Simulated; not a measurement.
# Single-point calculation, with input and output: SrTiO3 (part 2 of 2)

Continued. System: SrTiO3 (35 atoms in the cell). Method: DFT PBE, scalar-relativistic, plane waves, PAW, no spin polarisation; cutoff 420 eV, 3×3×3 k-mesh, Gaussian smearing of 0.02 eV. The structure derives from a Materials Project entry. It belongs to a series of runs on one base structure; here: the perfect crystal in a cell of 35 atoms.

Output, continued:
```
  k-point 1: bands = ["-46.8335", "-46.8327", "-46.8322", "-46.8322", "-46.8317", "-46.8316", "-46.8315", "-23.1847", "-23.1845", "-23.1766", "-23.1675", "-23.1609", "-23.1539", "-23.1490", "-23.1366", "-23.1315", "-23.1245", "-23.1139", "-23.1086", "-23.1041", "-23.1020", "-23.0948", "-23.0887", "-23.0862", "-23.0834", "-23.0825", "-23.0802", "-23.0753", "-23.0751", "-23.0699", "-23.0617", "-23.0506", "-23.0483", "-23.0433", "-23.0351", "-7.6638", "-7.5975", "-7.4808", "-7.4503", "-7.2082",
      "-7.1335", "-7.1022", "-6.8337", "-6.8236", "-6.7638", "-6.7355", "-6.7294", "-6.7273", "-6.7020", "-6.6997", "-6.6554", "-6.6371", "-6.5968", "-6.5967", "-6.5857", "-6.5314", "-5.2203", "-5.1588", "-5.1236", "-5.0987", "-5.0866", "-5.0691", "-5.0481", "-5.0343", "-4.9719", "-4.9576", "-4.9072", "-4.8913", "-4.8905", "-4.8497", "-4.8270", "-4.8218", "-4.7660", "-4.7497", "-4.7497", "-4.7356", "-4.7324", "5.2227", "5.2699", "5.3668",
      "5.3782", "5.5307", "5.5487", "5.5905", "5.6190", "5.7454", "5.7923", "5.8823", "5.9125", "5.9756", "6.0273", "6.1144", "6.3216", "6.4026", "6.4230", "6.4261", "6.4580", "6.5327", "6.5527", "6.6318", "6.7642", "6.7940", "6.8426", "6.8550", "6.8597", "6.8643", "6.8687", "6.8873", "6.9125", "7.0630", "7.2033", "7.3173", "7.6165", "7.8885", "7.9198", "7.9371", "7.9546", "8.1103", "8.1525", "8.1869",
      "8.1974", "8.2771", "8.4822", "8.4984", "8.5546", "8.5832", "8.6519", "8.6655", "8.6794", "8.7372", "8.7764", "8.8283", "8.8920", "8.9796", "9.0012", "9.0654", "9.2208", "9.2389", "9.4534", "9.5342", "11.7604", "11.9665", "12.0376", "12.3145", "12.6707", "12.7673", "12.8682", "12.9164", "13.0072", "13.1328", "13.2082", "13.2865", "13.3026", "13.3264", "13.3485", "13.3517", "13.4327", "13.5313", "13.5965", "13.6980",
      "13.7527", "14.0875", "14.5274", "14.6330", "14.6461", "14.8425", "15.1203", "15.5687", "15.5752", "15.7508", "15.8366", "15.9838", "16.3279", "16.5562", "16.6032"]
  k-point 2: bands = ["-46.8330", "-46.8330", "-46.8330", "-46.8317", "-46.8317", "-46.8317", "-46.8314", "-23.1806", "-23.1806", "-23.1806", "-23.1590", "-23.1590", "-23.1590", "-23.1476", "-23.1312", "-23.1312", "-23.1312", "-23.1221", "-23.1221", "-23.1013", "-23.1013", "-23.1013", "-23.0797", "-23.0797", "-23.0797", "-23.0788", "-23.0788", "-23.0788", "-23.0727", "-23.0727", "-23.0727", "-23.0629", "-23.0363", "-23.0363", "-23.0363", "-7.6242", "-7.6242", "-7.6242", "-7.2058", "-7.2058",
      "-7.2058", "-7.0439", "-6.7857", "-6.7857", "-6.7857", "-6.7614", "-6.7614", "-6.7614", "-6.6841", "-6.6841", "-6.6841", "-6.6439", "-6.6439", "-6.6439", "-6.5745", "-6.5745", "-5.1503", "-5.1503", "-5.0828", "-5.0828", "-5.0828", "-5.0686", "-5.0686", "-5.0686", "-4.9718", "-4.9718", "-4.9718", "-4.8542", "-4.8197", "-4.8197", "-4.8197", "-4.7905", "-4.7905", "-4.7905", "-4.7590", "-4.7590", "-4.7590", "5.3142", "5.3142", "5.3142",
      "5.3747", "5.3747", "5.3747", "5.5211", "5.7211", "5.7211", "5.7211", "6.0006", "6.0006", "6.0641", "6.0641", "6.0641", "6.1300", "6.3170", "6.3170", "6.5249", "6.5249", "6.5249", "6.7615", "6.7615", "6.7615", "6.7976", "6.7976", "6.7976", "6.8221", "6.8221", "6.8221", "7.0632", "7.0632", "7.0632", "7.6409", "7.6409", "7.6409", "7.7105", "7.7105", "7.7105", "8.0843", "8.0843", "8.0843", "8.2761",
      "8.2761", "8.2761", "8.3437", "8.3437", "8.3437", "8.4778", "8.4778", "8.4778", "8.7385", "8.7385", "8.7385", "8.8377", "8.8377", "8.8377", "9.0611", "9.0611", "9.3515", "9.4656", "9.4656", "9.4656", "12.2226", "12.2226", "12.2226", "12.4966", "12.4966", "12.4966", "12.6672", "12.6672", "12.6672", "13.1954", "13.1954", "13.1954", "13.3790", "13.3790", "13.3790", "13.4638", "13.5030", "13.5030", "13.6977", "13.6977",
      "13.6977", "14.4029", "14.4029", "14.4029", "15.0423", "15.0423", "15.0423", "15.5420", "15.5420", "15.5420", "16.3116", "16.3116", "16.3116", "16.4619", "16.4619"]
  k-point 5: bands = ["-46.8331", "-46.8326", "-46.8324", "-46.8323", "-46.8322", "-46.8320", "-46.8307", "-23.2050", "-23.2043", "-23.1832", "-23.1814", "-23.1766", "-23.1730", "-23.1377", "-23.1337", "-23.1282", "-23.1245", "-23.1151", "-23.1095", "-23.0984", "-23.0976", "-23.0939", "-23.0903", "-23.0824", "-23.0803", "-23.0792", "-23.0773", "-23.0771", "-23.0751", "-23.0533", "-23.0483", "-23.0394", "-23.0375", "-23.0355", "-23.0325", "-7.6873", "-7.6641", "-7.6577", "-7.4503", "-7.4439",
      "-7.4348", "-6.8236", "-6.7323", "-6.7159", "-6.6997", "-6.6613", "-6.6579", "-6.6545", "-6.6432", "-6.6218", "-6.5968", "-6.5964", "-6.5919", "-6.5841", "-6.4929", "-6.4279", "-5.3241", "-5.2274", "-5.1820", "-5.1014", "-5.0933", "-5.0920", "-5.0880", "-5.0751", "-5.0481", "-5.0124", "-4.9856", "-4.9561", "-4.9334", "-4.8339", "-4.8279", "-4.8218", "-4.7497", "-4.7406", "-4.7252", "-4.6785", "-4.6613", "5.2238", "5.3825", "5.4731",
      "5.5307", "5.5994", "5.6342", "5.6690", "5.7392", "5.7824", "5.8997", "5.9125", "5.9756", "6.0702", "6.1121", "6.1144", "6.1382", "6.1521", "6.2964", "6.4180", "6.5289", "6.5706", "6.6365", "6.6753", "6.7871", "6.7877", "6.8120", "6.8288", "6.8434", "6.8550", "6.8555", "6.9070", "7.0651", "7.1459", "7.2033", "7.2800", "7.3108", "7.7127", "7.8329", "7.8757", "7.9198", "8.0627", "8.1668", "8.1974",
      "8.2012", "8.2771", "8.3120", "8.3901", "8.4185", "8.5407", "8.5530", "8.5648", "8.6703", "8.7000", "8.7209", "8.7559", "8.7689", "8.8503", "9.0050", "9.1925", "9.2208", "9.4426", "9.4727", "9.6039", "11.9946", "12.1389", "12.2849", "12.4780", "12.5631", "12.7529", "12.8165", "12.9164", "12.9328", "13.0073", "13.0195", "13.1508", "13.1714", "13.2720", "13.3285", "13.3485", "13.3682", "13.5294", "13.8291", "13.8637",
      "13.9203", "14.2685", "14.4649", "14.4684", "14.6330", "14.9308", "15.3137", "15.4573", "16.0962", "16.1047", "16.1563", "16.2334", "16.3995", "16.6852", "16.8419"]
```

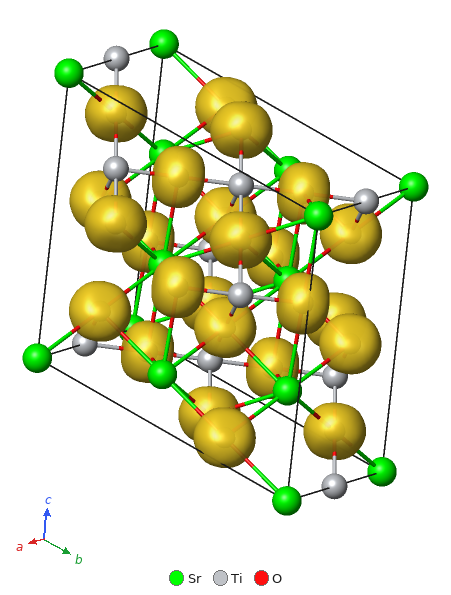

*Isosurface of the ELF at 0.65 (yellow), seen slightly off an axis. Only the valence region is drawn (cores and ρ < 0.01 e/Å³ removed). Sticks mark near contacts. The outline is the calculation cell.*

Values along some short contacts: Ti–O (1.97 Å): the ELF is about 0.20 at the midpoint. In a PAW calculation such maps are meaningful between the atoms, not at the nuclei.

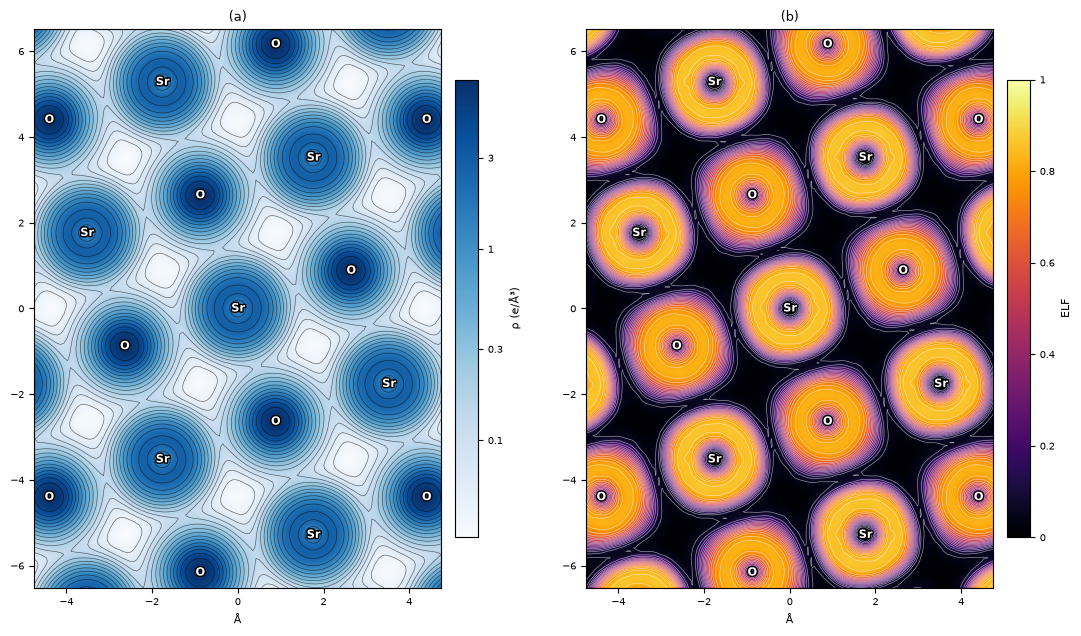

*(a) valence pseudo-density; (b) electron localisation function on the (101) plane of the calculation cell.*

The section cuts through Sr and O sites. Sr–O (2.78 Å): ρ is about 0.14 e/Å³ halfway; the ELF is about 0.05 at the midpoint (a largely ionic contact). Away from the nuclei the density in this plane falls to 0.03 e/Å³ at its lowest. The strong features right at Sr lie inside the PAW spheres (semicore, d or f shells) and say nothing about bonding.

Summary:

- outcome: converged
- space group (tolerance 0.01 Å): Pm-3m (221)
- electrons treated: 280
- free energy: −54281.4119 eV
- Fermi energy: 10.552 eV
- gap on the k-point mesh: 1.90 eV
- pressure: 0.00 GPa
- largest force (length of the vector): under 0.001 eV/Å
- hardware: 8 threads of Arm Neoverse N1, 24 GiB of memory available, shared host
- wall time: 13 s (CPU time 96 s)
- peak memory: 2.1 GiB
